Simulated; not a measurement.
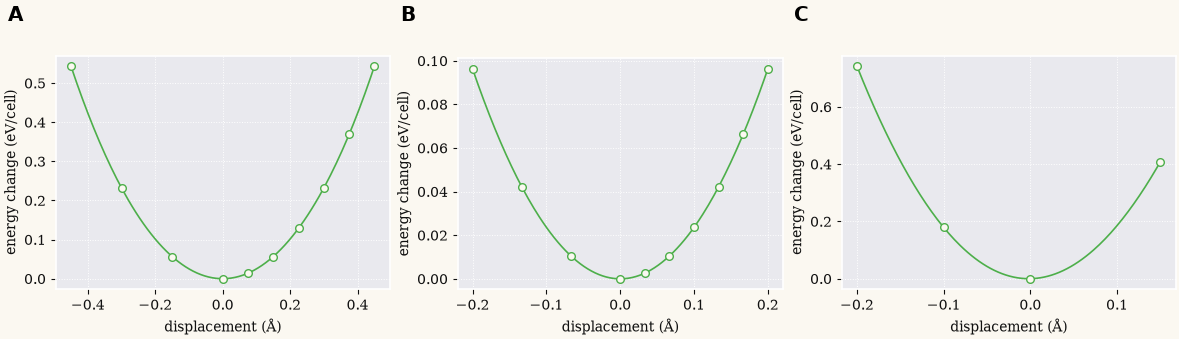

Each panel shows the energy change against displacement for one of these solids: CaF₂, Fm-3m (No. 225), 13.3 Å³/atom, direction [0.0, 0.0, 1.0], moved atom 5; CdTe, F-43m (No. 216), 34.2 Å³/atom, direction [-0.70711, 0.70711, 0.0], moved atom 1; NiO₂, P-3m1 (No. 164), 10.9 Å³/atom, direction [0.74905, 0.43246, 0.5019], moved atom 1.

Computed with an electronic-structure code: one atom of a crystal moved along a line, all else fixed, by plane-wave density functional theory with PAW datasets, free energies less that of the undisturbed cell, pressure positive in compression; scalar-relativistic. Level: PBEsol, no spin polarisation.

**Which panel belongs to which solid?**

A is CaF₂ (energy change from 0.0000 eV/cell to 0.5435 eV/cell); B is CdTe (energy change from 0.0000 eV/cell to 0.0963 eV/cell); C is NiO₂ (energy change from 0.0000 eV/cell to 0.7422 eV/cell).

For NiO₂, limits of the calculation: run without spin, though Ni often carries a moment.

Run times: 17 of the runs behind this (PBEsol single point; inputs of 8 to 12 atoms) needed 1.9 to 67 s of wall time each (median 11 s), on one thread of AMD EPYC 9R45 (Zen 5) or Intel Xeon 6975P-C (Granite Rapids). The hosts were shared with other jobs. The program was a development build.
